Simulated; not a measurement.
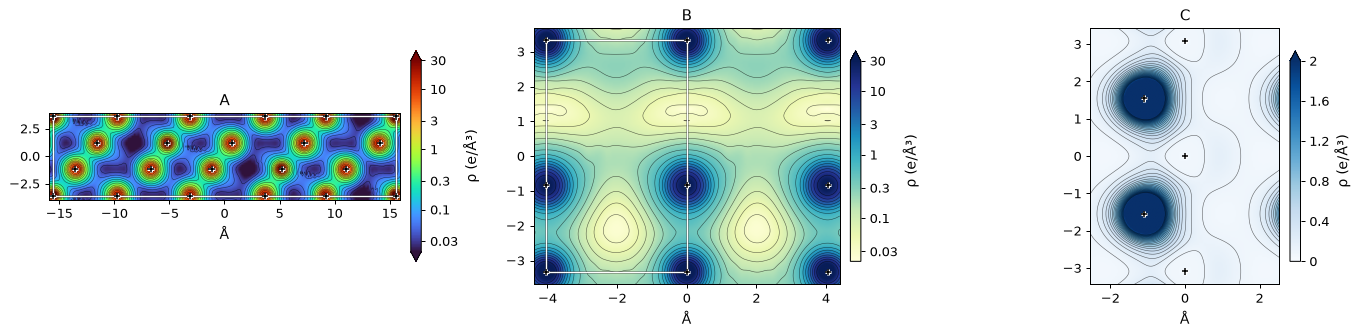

The valence pseudo-density of 3 systems, each on a plane through atoms (crosses mark nuclei in the plane).

Computed with DFT PBE, scalar-relativistic, plane waves, PAW.

System 1: GeSbTe₃, the (110) plane of the conventional cell. Space group R3m; a structure from a database of computed crystals, not necessarily the ambient phase; computed without spin polarisation.

System 2: GaAs, the (100) plane of the conventional cell. Space group P6₃mc; a structure from a database of computed crystals, not necessarily the ambient phase.

System 3: AlN, the (101) plane of the conventional cell. Space group F-43m; a structure from a database of computed crystals, not necessarily the ambient phase; computed pressure about 5 GPa in this cell.

```
Al N
1.0
     4.36799    0.00000    0.00000
     0.00000    0.00000   -4.36799
     0.00000    4.36799    0.00000
Al N
4 4
Direct
  0.50000 0.50000 0.00000
  0.00000 0.50000 0.50000
  0.00000 0.00000 0.00000
  0.50000 0.00000 0.50000
  0.75000 0.75000 0.25000
  0.25000 0.75000 0.75000
  0.25000 0.25000 0.25000
  0.75000 0.25000 0.75000
```

> Which map belongs to which system?

Panel A is system 1, GeSbTe₃: the plane holds Ge, Sb and Te. Ge–Te (2.83 Å): the density is about 0.35 e/Å³ at the midpoint. Panel B is system 2, GaAs: the plane holds Ga and As. Ga–As (2.50 Å): ρ at the midpoint is about 0.45 e/Å³. Panel C is system 3, AlN: the plane holds Al and N. Al–N (1.89 Å): the density is about 0.68 e/Å³ at the midpoint.

Timing: of two of the runs behind this (PBE single point; inputs of 2 to 4 atoms), the shorter needed 1.6 s of wall time and the longer 2.3 min, on one thread of Arm Neoverse V1 or Intel Xeon Platinum 8259CL (Skylake/Cascade Lake). Launch command: `dft run input.yaml --threads 1 --pin off --max-ram 2560MiB --backend cpu --events-out ev --progress --plain --runs-dir out`. The hosts were shared with other jobs. The program was a development build.
